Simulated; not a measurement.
**Geometry relaxation, with input and output: ZrN**

- system: ZrN (2 atoms in the cell)
- method: DFT, b3-lyp, plane waves, PAW

The structure derives from a Materials Project entry.

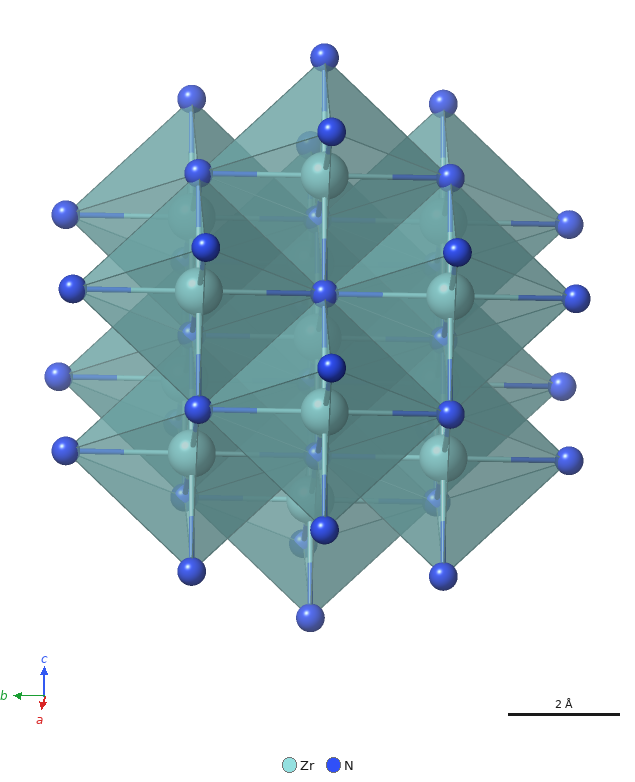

Figure 1. The input geometry (polyhedral view of the cell 4 times as large as that of the calculation, set on its symmetry axes, seen at an oblique angle; polyhedra are completed across the faces of the cell).

### Input file
```yaml
crystal:
  lattice:
    - [0.0, 2.2898747205, 2.2898747205]
    - [2.2898747205, 0.0, 2.2898747205]
    - [2.2898747205, 2.2898747205, 0.0]
  atoms:
    - { symbol: Zr, position: [0.5, 0.5, 0.5] }
    - { symbol: "N", position: [0.0, 0.0, 0.0] }
basis:
  ecutwfc: 420
kpoints:
  mp_grid: { grid: [16, 16, 16] }
hamiltonian:
  xc: b3-lyp
scf:
  occupations: { method: gaussian, width: 0.1 }
  max_iter: 60
output:
  forces: true
  eigenvalues: true
  stress: true
relax:
  adjacent_minimum: "off"
  f_tol: 0.008
  max_steps: 50
  cell: { stress_tol: 0.08, p_target: 1.0 }
```

Hardware: 1 thread of Intel Xeon (Sapphire Rapids), 64 GiB of memory available, shared host.

Run as:
```bash
dft run input.yaml --threads 1 --pin off --max-ram 2560MiB --backend cpu --events-out ev --progress --plain --runs-dir out
```

### The program's output
```
Error: YAML parse error: error: line 14 column 7: hamiltonian.xc: unknown variant `b3-lyp`, expected one of `lda`, `lda-pw`, `pw92`, `pbe`, `pbesol`, `rpbe`, `revpbe`, `blyp`, `pbe0`, `revpbe0`, `b3lyp`, `b3lyp5`, `hse06`, `wpbeh`, `hiss`, `lc_wpbe`, `cam_b3lyp`, `hf`, `r2scan`, `r2scanh`, `r2scan0`, `r2scan50`
  --> <input>:14:7
   |
12 |   mp_grid: { grid: [16, 16, 16] }
13 | hamiltonian:
14 |   xc: b3-lyp
   |       ^ hamiltonian.xc: unknown variant `b3-lyp`, expected one of `lda`, `lda-pw`, `pw92`, `pbe`, `pbesol`, `rpbe`, `revpbe`, `blyp`, `pbe0`, `revpbe0`, `b3lyp`, `b3lyp5`, `hse06`, `wpbeh`, `hiss`, `lc_wpbe`, `cam_b3lyp`, `hf`, `r2scan`, `r2scanh`, `r2scan0`, `r2scan50`
15 | scf:
16 |   occupations: { method: gaussian, width: 0.1 }
   |
```

### Outcome

```csv
quantity,value
outcome,refused by the program
space group (tolerance 0.01 Å),Fm-3m (225)
```

A setting was made wrong on purpose: an unknown functional (`hamiltonian.xc`). The program refused the input: “YAML parse error: error: line 14 column 7: hamiltonian.xc: unknown variant `b3-lyp`, expected one of `lda`, `lda-pw`, `pw92`, `pbe`, `pbesol`, `rpbe`, `revpbe`, `blyp`, `pbe0`, `revpbe0`, `b3lyp`, `b3lyp5`, `hse06`, `wpbeh`, `hiss`, `lc_wpbe`, `cam_b3lyp`, `hf`, `r2scan`, `r2scanh`, `r2scan0`, `r2scan50` …”

Run time: the run behind this (2 atoms in its input) lasted 0.02 s of wall time on one thread of Intel Xeon Platinum 8488C (Sapphire Rapids). The machine was shared, so the time is rough. The program was a development build.
